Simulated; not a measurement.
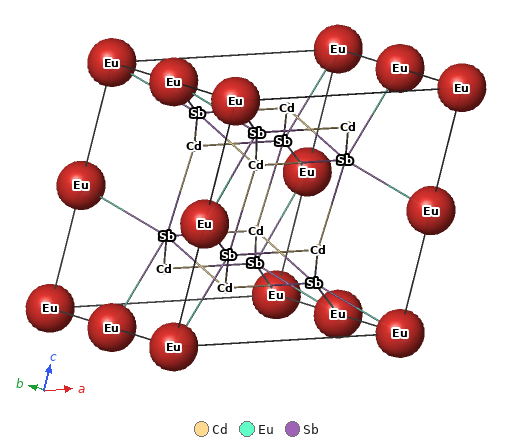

Eu$_{3}$Cd$_{8}$Sb$_{8}$ (cell with a defect). Isosurface of the spin density (up minus down) at +0.6 e/Å³ (red), seen slightly off an axis. Sticks mark near contacts.

No Hubbard U on the f states and no spin–orbit coupling; spin-polarised.

All numbers below come from DFT PBE, scalar-relativistic, plane waves, PAW.

Core electrons are frozen (PAW), and the valence fields are smoothed inside the atomic spheres.

```
Cd Eu Sb
1.0
     0.00000    0.00000    7.64960
     9.56935    0.00000    0.00000
    -4.78467    8.28730    0.00000
Cd Eu Sb
8 3 8
Direct
  0.36342 0.33384 0.16767
  0.36342 0.33384 0.66616
  0.36557 0.83333 0.16667
  0.36342 0.83233 0.66616
  0.63658 0.16767 0.33384
  0.63443 0.16667 0.83333
  0.63658 0.66616 0.33384
  0.63658 0.66616 0.83233
  0.00000 0.50000 0.00000
  0.00000 0.00000 0.50000
  0.00000 0.00000 0.00000
  0.75822 0.33297 0.16595
  0.75822 0.33297 0.66703
  0.76939 0.83333 0.16667
  0.75822 0.83405 0.66703
  0.24178 0.16595 0.33297
  0.23061 0.16667 0.83333
  0.24178 0.66703 0.33297
  0.24178 0.66703 0.83405
```

### Where is the spin, and how is it ordered?

The largest spin moments sit on Eu: +6.7 μB (×3) in one cell of 19 atoms: parallel moments (a ferromagnetic arrangement) in this solution. The cell of the calculation (19 atoms) carries 20.0 μB of net spin moment.

Timing: the PBE relaxation behind this (19 atoms in its input) took 2.5 min (wall time) on 8 threads of Arm Neoverse V1, with a peak memory of 4.3 GiB. Command: `dft run input.yaml --threads 8 --pin off --max-ram 14336MiB --backend cpu --events-out ev --progress --plain --runs-dir out`. The host was shared with other jobs. The program was a development build.
